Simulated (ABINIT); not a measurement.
## Single-point calculation, with input and output: SiO₂ (part 4 of 4)

Continued. System: SiO₂ (P6₂22, 9 atoms in the cell). Method: Kohn-Sham DFT of a periodic cell, PBE, JTH PAW PBE v2.0, no spin polarisation (ABINIT 10.8.3); cutoff 625.86 eV, 6×6×5 k-mesh, fermi-dirac of 0.05 eV. The structure derives from a Materials Project entry.

Geometry of the input (Å; fractional positions):
```
5.0611  0.0000  0.0000
-2.5305  4.3830  0.0000
0.0000  0.0000  5.5405
Si 0.5000  0.0000  0.0000
Si 0.5000  0.5000  0.3333
Si 0.0000  0.5000  0.6667
O  0.4173  0.2086  0.1667
O  0.7914  0.2086  0.8333
O  0.2086  0.4173  0.5000
O  0.5827  0.7914  0.1667
O  0.2086  0.7914  0.8333
O  0.7914  0.5827  0.5000
```

Output, continued
```
--- !EnergyTerms
iteration_state     : {dtset: 1, }
comment             : Components of total free energy in Hartree
kinetic             :  5.18748202225975E+01
hartree             :  4.25740232300967E+01
xc                  : -2.52745651503695E+01
Ewald energy        : -6.46281973099341E+01
psp_core            :  2.41610177563366E+00
local_psp           : -1.28109587250142E+02
PAW spherical_terms :  1.18258444710296E+01
internal            : -1.09321560011088E+02
'-kT*entropy'       :  3.75982039814123E-15
total_energy        : -1.09321560011088E+02
total_energy_eV     : -2.97479119447490E+03
...

--- !EnergyTermsDC
iteration_state     : {dtset: 1, }
comment             : '"Double-counting" decomposition of free energy'
band_energy         : -1.13702512479679E+01
Ewald energy        : -6.46281973099341E+01
psp_core            :  2.41610177563366E+00
xc_dc               : -3.92070006273288E+01
PAW spherical_terms :  3.46779092325256E+00
internal            : -1.09321556486345E+02
'-kT*entropy'       :  3.75982039814123E-15
total_energy_dc     : -1.09321556486345E+02
total_energy_dc_eV  : -2.97479109856175E+03
...

--- !EnergyTermsWithPAWCore
iteration_state     : {dtset: 1, }
comment             : 'Components of total free energy, including PAW core contributions'
Total energy        : -1.32214167389979E+03
Total energy DC     : -1.32214167037505E+03
Total energy (eV)   : -3.59773077603951E+04
Total energy DC (eV): -3.59773076644819E+04
...

 Cartesian components of stress tensor (hartree/bohr^3)
  sigma(1 1)= -1.05175809E-04  sigma(3 2)=  0.00000000E+00
  sigma(2 2)= -1.05175809E-04  sigma(3 1)=  0.00000000E+00
  sigma(3 3)= -1.04262451E-04  sigma(2 1)= -3.20316447E-14

-Cartesian components of stress tensor (GPa)         [Pressure=  3.0854E+00 GPa]
- sigma(1 1)= -3.09437913E+00  sigma(3 2)=  0.00000000E+00
- sigma(2 2)= -3.09437913E+00  sigma(3 1)=  0.00000000E+00
- sigma(3 3)= -3.06750721E+00  sigma(2 1)= -9.42403524E-10

== END DATASET(S) ==============================================================
================================================================================

 -outvars: echo values of variables after computation  --------
            acell      9.5640716529E+00  9.5640716527E+00  1.0470030265E+01 Bohr
           etotal     -1.0932155649E+02
            fcart     -0.0000000000E+00 -9.6373526411E-20 -8.1923844148E-25
                      -0.0000000000E+00 -9.6373526443E-20 -8.4703407228E-24
                       1.4076877092E-29 -9.6373526419E-20 -8.1923844148E-25
                      -2.3834228940E-03 -1.3760698494E-03 -8.1923844148E-25
                       2.3834228940E-03 -1.3760698494E-03  1.9059616517E-22
                      -0.0000000000E+00 -2.7521396988E-03 -8.1923844148E-25
                       2.3834228940E-03  1.3760698494E-03 -8.1923844148E-25
                      -2.3834228940E-03  1.3760698494E-03 -1.7721039380E-22
                      -0.0000000000E+00  2.7521396988E-03 -8.1923844148E-25
            rprim      1.0000000000E+00  0.0000000000E+00  0.0000000000E+00
                      -5.0000000000E-01  8.6602540380E-01  0.0000000000E+00
                       0.0000000000E+00  0.0000000000E+00  1.0000000000E+00
           strten     -1.0517580884E-04 -1.0517580883E-04 -1.0426245097E-04
                       0.0000000000E+00  0.0000000000E+00 -3.2031644707E-14
           xangst      2.5305443793E+00  3.2440949451E-16  2.0503974111E-16
                       1.2652721897E+00  2.1915157179E+00  1.8468338033E+00
                      -1.2652721896E+00  2.1915157179E+00  3.6936676067E+00
                       1.5838294020E+00  9.1442433156E-01  9.2341690167E-01
                       3.4772593568E+00  9.1442433156E-01  4.6170845083E+00
                       2.0863218675E-11  1.8288486631E+00  2.7702507050E+00
                       9.4671497745E-01  3.4686071043E+00  9.2341690167E-01
                      -9.4671497737E-01  3.4686071043E+00  4.6170845083E+00
                       2.5305443794E+00  2.5541827727E+00  2.7702507050E+00
             xred      5.0000000000E-01  7.4014868308E-17  3.7007434154E-17
                       5.0000000000E-01  5.0000000000E-01  3.3333333333E-01
                       7.7164844782E-17  5.0000000000E-01  6.6666666667E-01
                       4.1725657000E-01  2.0862828500E-01  1.6666666667E-01
                       7.9137171500E-01  2.0862828500E-01  8.3333333333E-01
                       2.0862828500E-01  4.1725657000E-01  5.0000000000E-01
                       5.8274343000E-01  7.9137171500E-01  1.6666666667E-01
                       2.0862828500E-01  7.9137171500E-01  8.3333333333E-01
                       7.9137171500E-01  5.8274343000E-01  5.0000000000E-01
 Calculation completed.
```

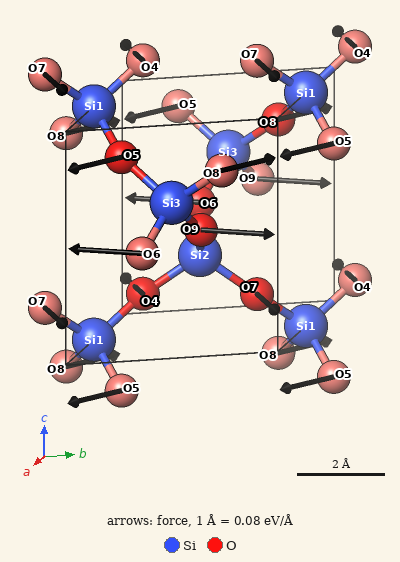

Forces on the atoms as black arrows (ball-and-stick view of the cell of the calculation, seen slightly off an axis; neighbours outside the cell are drawn fainter; atoms are numbered from 1 in the order of the input). The largest act on all 6 O atoms (0.14 eV/Å). The geometry is not a stationary point of this energy.

Timing: the PBE single point behind this (9 atoms in its input) took 48 s on 4 MPI ranks of Arm Neoverse V1. The command was `mpirun --bind-to none -np 4 abinit run.abi > log 2>&1`. The host was shared, so the time is rough.
